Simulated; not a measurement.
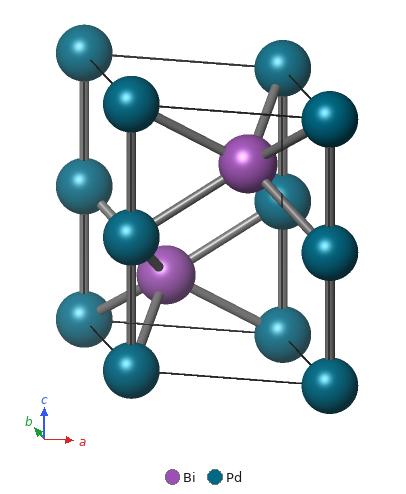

Ball-and-stick representation of a periodic structure, projected slightly off an axis. The box is the conventional unit cell; atoms on or close to its faces, edges and corners are drawn wherever they repeat. Cell: a = 4.25 Å, b = 4.25 Å, c = 5.64 Å, α = 90.00°, β = 90.00°, γ = 120.00°.

The model was built from a structure as deposited in the Crystallography Open Database. Earlier steps of the study may have refined or changed the cell and positions. It went into a calculation with the program.

Q: In words:

A: The stoichiometry is BiPd. Its lattice is primitive hexagonal, its space group P6_3/mmc (No. 194). This arrangement goes by the name nickel arsenide (NiAs) type. Atoms per cell: 4 (2 Bi, 2 Pd). Bi is coordinated by six Pd at about 2.8 Å. Each Pd has six Bi and two Pd in a distorted cubic arrangement (about 2.8 Å to Bi, 2.8 Å to Pd). The bonds build a three-dimensional framework.

Setup: DFT PBEsol, scalar-relativistic, plane waves, PAW; a 420 eV plane-wave basis, k-point mesh 12×12×8, Gaussian smearing of 0.1 eV, no spin polarisation.

Q: Does it come out as a metal, or with a gap?

A: No gap: in this calculation bands cross the Fermi level.

Q: What does a Bader analysis give?

A: Bi +0.48 e; Pd -0.48 e.

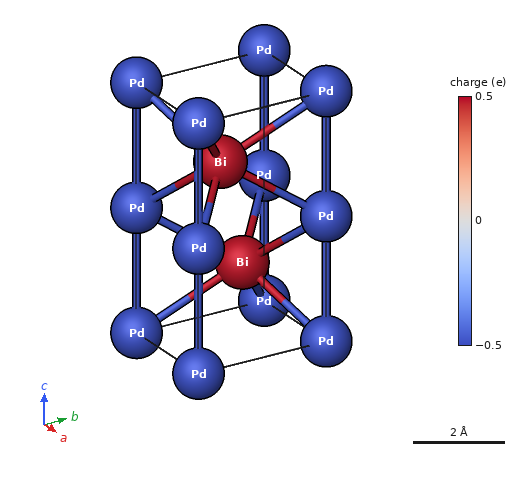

The atoms coloured by those charges. The run's cell of 4 atoms is drawn.

Q: Is the structure in equilibrium?

A: Yes. All forces vanish to within 0.01 eV/Å. The pressure is 0.0 GPa, close to zero.

A run of the PBEsol single point behind this (4 atoms in its input) took 75 s (wall time) on one thread of Arm Neoverse V2, with a peak memory of 0.76 GiB. Launch command: `dft run input.yaml --threads 1 --pin off --max-ram 2560MiB --backend cpu --events-out ev --progress --plain --runs-dir out`. The host was shared with other jobs. The program was a development build.
